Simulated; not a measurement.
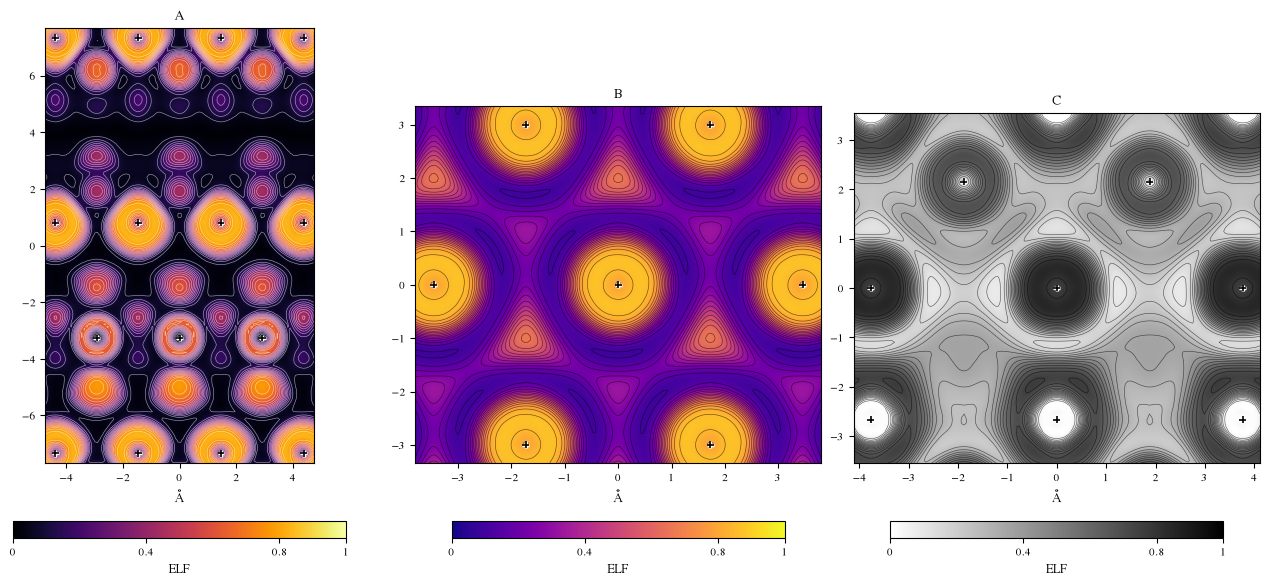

The ELF of 3 systems, each on a plane through atoms (crosses mark nuclei in the plane).

The calculation used Kohn-Sham DFT of a periodic cell, LDA, built-in PAW.

System 1: HfPRu, the (11̄0) plane of the conventional cell. Space group P-62m; a structure from a database of computed crystals, not necessarily the ambient phase; computed pressure about −8 GPa in this cell.

```
CELL_PARAMETERS angstrom
6.39821 0.00000 0.00000
-3.19910 5.54101 0.00000
0.00000 0.00000 3.76749
ATOMIC_POSITIONS crystal
Hf 0.58351 0.00000 0.50000
Hf 0.41649 0.41649 0.50000
Hf 0.00000 0.58351 0.50000
Ru 0.00000 0.24640 0.00000
Ru 0.75360 0.75360 0.00000
Ru 0.24640 0.00000 0.00000
P 0.00000 0.00000 0.50000
P 0.33333 0.66667 0.00000
P 0.66667 0.33333 0.00000
```

System 2: TiO2, the (101̄) plane of the conventional cell. Space group C2/m; a structure from a database of computed crystals, not necessarily the ambient phase.

```xyz
18
Lattice="-0.0006 0.4003 14.0221 -2.9254 0.0001 -0.0001 -0.0001 -4.6378 0.0257" Properties=species:S:1:pos:R:3 pbc="T T T"
Ti   -1.4631   -2.1187    7.0238
Ti   -0.0001   -2.3189    0.0128
Ti   -1.4627   -0.0028    2.2237
Ti   -2.9257    0.1974    9.2346
Ti   -1.4633   -4.2346   11.8240
Ti   -2.9257   -4.4348    4.8129
O    -1.4628   -1.4120    0.8927
O    -0.0004   -1.2118    7.9038
O    -1.4631   -0.6514   10.1618
O    -2.9256   -0.8515    3.1507
O    -1.4629   -0.7571    5.6324
O    -2.9259   -0.5570   12.6434
O    -1.4631   -3.4803    8.4153
O    -2.9255   -3.6804    1.4042
O    -1.4629   -3.5860    3.8859
O    -2.9259   -3.3858   10.8969
O    -1.4633   -2.8255   13.1550
O    -2.9257   -3.0256    6.1439
```

System 3: Lu, the (001) plane of the conventional cell. Space group P6₃/mmc; computed pressure about −4 GPa in this cell.

```
Lu
1.0
     3.45576    0.00000    0.00000
    -1.72788    2.99277    0.00000
     0.00000    0.00000    5.47588
Lu
2
Direct
  0.66667 0.33333 0.75000
  0.33333 0.66667 0.25000
```

> Match each panel to its system.

Panel A is system 2, TiO2: the plane holds Ti and O. Ti–Ti (2.93 Å): the ELF is about 0.10 at the midpoint (no shared electron pair shows on this line). Panel B is system 3, Lu: the plane holds Lu. Lu–Lu (3.46 Å): the ELF is about 0.25 at the midpoint (no localised pair shows between them). Panel C is system 1, HfPRu: the plane holds Hf, Ru and P. Hf–P (2.66 Å): the ELF peaks at about 0.75 in the valence shell of P, 0.8 Å from its nucleus, and is about 0.25 at the midpoint.

Wall times: LDA single point (2 atoms), 6 s on 2 threads; LDA band structure (9 atoms), 63 s on 4 threads; LDA cell relaxation (9 atoms), 14 min on 4 threads. They ran on Intel Xeon at 2.5 GHz (Skylake/Cascade Lake). Launch command of the longest: `dft run input.yaml --threads 4 --pin off --max-ram 11264MiB --backend cpu --events-out ev --progress --plain --runs-dir out`. Each time covers all that its run computed. The hosts were shared with other jobs. The program was a development build.
